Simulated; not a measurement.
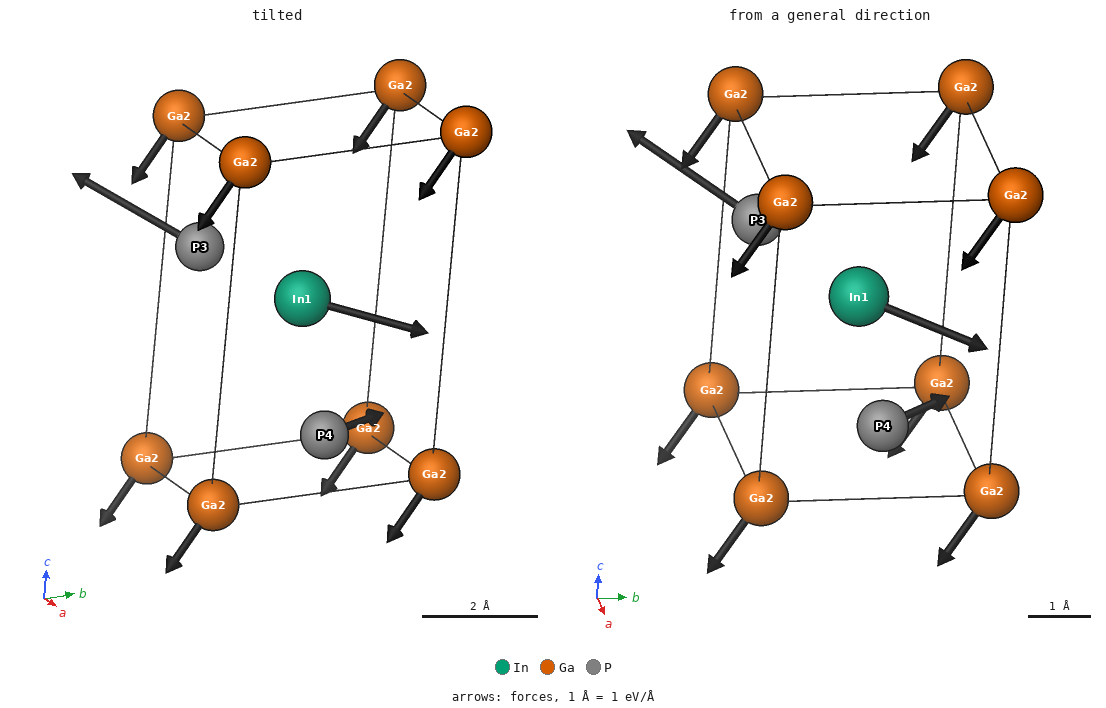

This spheres-only model is shown slightly off an axis and from a general direction. The frame is the cell (the run's own, in a reduced setting); atoms at its boundary are shown with their periodic copies. The arrows are the computed forces on the atoms.

System: InGaP₂. Run with an electronic-structure code, DFT r2SCAN, scalar-relativistic, plane waves, PAW and these settings: a kinetic-energy cutoff of 500 eV, k-points about 0.16 Å⁻¹ apart, Gaussian smearing of 0.05 eV, no spin polarisation.

Could this be the end point of a relaxation?

Answer. No. The atoms still feel forces of up to about 2.2 eV/Å, far above a usual threshold of 0.01 to 0.03 eV/Å.

What is the average force on each element?

Answer. Mean magnitudes: about In 1.9 eV/Å, Ga 1.1 eV/Å, P 1.5 eV/Å.

The model was built from a structure listed in the Materials Project. The cell was then strained or its atoms displaced on purpose. It was run through an electronic-structure code as a DFT input.

Run time: the r2SCAN single point behind this (4 atoms in its input) took 5 min (wall time) on 2 threads of Intel Xeon at 2.5 GHz (Skylake/Cascade Lake), with a peak memory of 1.9 GiB. The host was shared with other jobs. The program was a development build.
